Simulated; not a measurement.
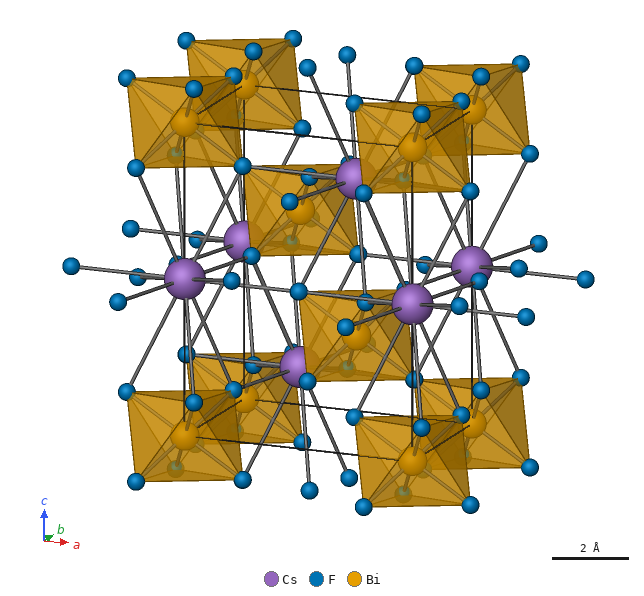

The figure gives a polyhedral picture of the atoms, viewed slightly off an axis. Atoms at the boundary of the conventional unit cell (the box) are drawn once for each face, edge or corner they touch. Some neighbours outside the box are added. Cell: a = 8.01 Å, b = 8.01 Å, c = 8.36 Å, α = 90.00°, β = 90.00°, γ = 120.00°.

The structure is a structure as deposited in the Crystallography Open Database, scaled to 103.2 % of the listed volume; no relaxation was done. It was run through an electronic-structure code as a DFT input.

> Characterise what is shown.

The stoichiometry is CsBiF₆. Space group R-3 (No. 148), lattice rhombohedral (trigonal R). The cell comprises 3 formula units: 3 Cs, 3 Bi, 18 F. The polyhedra are BiF6 octahedra; they share no atoms with one another. About every Cs there are twelve F at about 3.0 to 3.5 Å. The F atoms are each bonded to two Cs and one Bi (about 3.0 to 3.5 Å to Cs, 2.0 Å to Bi). Each Bi has six F in an octahedral arrangement at about 2.0 Å. With all bonds counted the structure is a three-dimensional framework. Leaving out the bonds to Cs, what remains is separate BiF6 groups.

Electronic-structure method: DFT, PAW plane waves, PBE. Parameters: wavefunction cutoff 420 eV, k-points about 0.24 Å⁻¹ apart, Fermi-Dirac smearing of 0.1 eV, no spin polarisation.

> Classify it as metallic or gapped, with the value.

An insulator at this level, with a gap of 3.72 eV on the k-mesh.

> What charge does Bader's analysis assign to each element?

Cs +0.96 e; Bi +2.94 e; F -0.65 e.

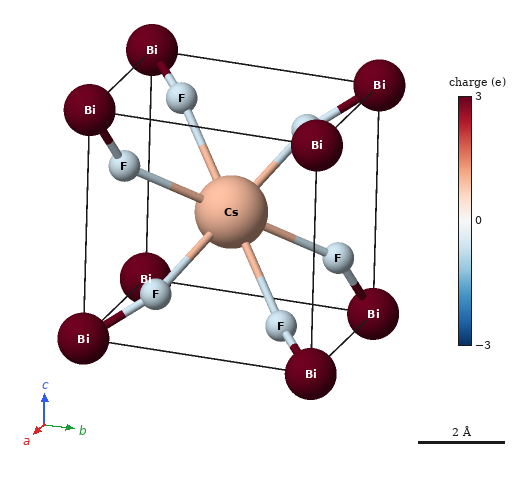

The atoms coloured by those charges. The run's cell of 8 atoms is drawn, so axes and origin can differ from the first picture.

> Does the calculation find this structure at rest?

No. The largest force is 1.17 eV/Å, on F. The pressure is 6.0 GPa, so the cell would expand.

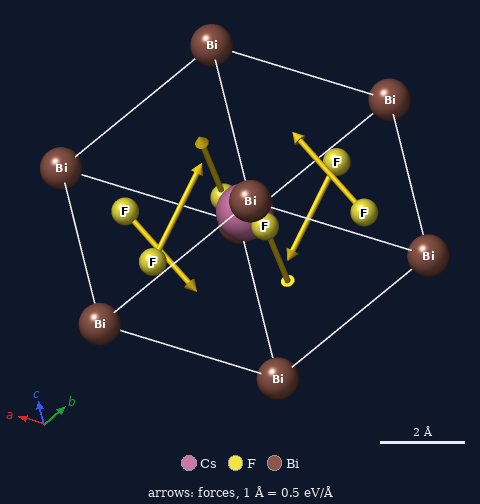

The forces as arrows. The run's cell of 8 atoms is drawn, so axes and origin can differ from the first picture.

Timing: the run behind this (8 atoms in its input) needed 51 s (wall time) on one thread (processor not recorded). The program was a development build.
